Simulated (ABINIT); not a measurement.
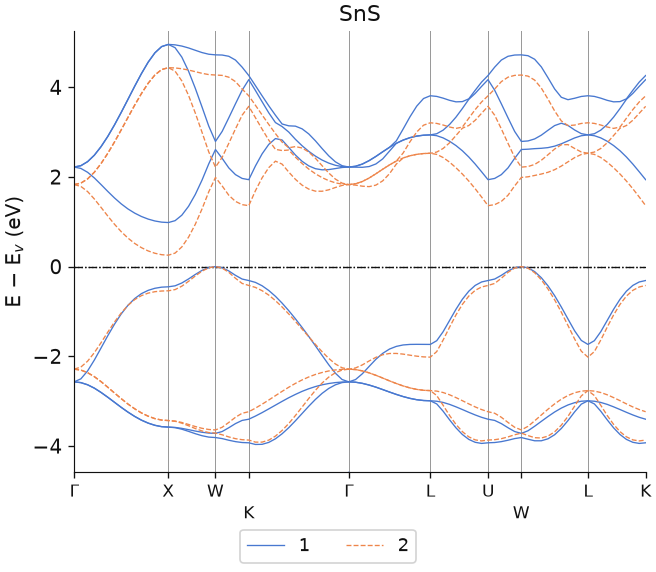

Band structures of zincblende SnS, space group F-43m, 2 atoms in the primitive cell (cubic a = 6.530 Å), by two methods on the same cell. Each is counted from its own valence-band top.

Which curve is which? The methods: TB-mBJ, BLYP.

Answer. 1 is TB-mBJ; 2 is BLYP. TB-mBJ gives a gap of 0.98 eV along the path and BLYP gives a gap of 0.25 eV along the path.

Settings. TB-mBJ: JTH PAW PBE v2.0, no spin polarisation, no spin-orbit coupling, 7×7×7 k mesh, 707 eV cutoff, Fermi-Dirac smearing of 0.05 eV (ABINIT 10.8.3 (patched build)). BLYP: JTH PAW PBE v2.0, no spin polarisation, no spin-orbit coupling, 7×7×7 k mesh, 707 eV cutoff, Fermi-Dirac smearing of 0.05 eV (ABINIT).

Bands are joined in order of energy. The PAW data sets were made with another functional. Spin-orbit coupling is left out, which matters for Sn. The usual form of SnS is layered orthorhombic. TB-mBJ: the constant c of TB-mBJ comes from the pseudo density here, which moves gaps by up to 0.3 eV between sets of potentials. LDA, GGA and most meta-GGA functionals understate gaps.

Wall time of the runs with 2 atoms in the input: BLYP band structure, 2.8 min; TB-mBJ band structure, 14 min. They ran on one thread of Arm Neoverse V1. Launch command: `abinit run.abi > log 2>&1`. This isn't a like-for-like benchmark. The hosts were shared with other jobs.
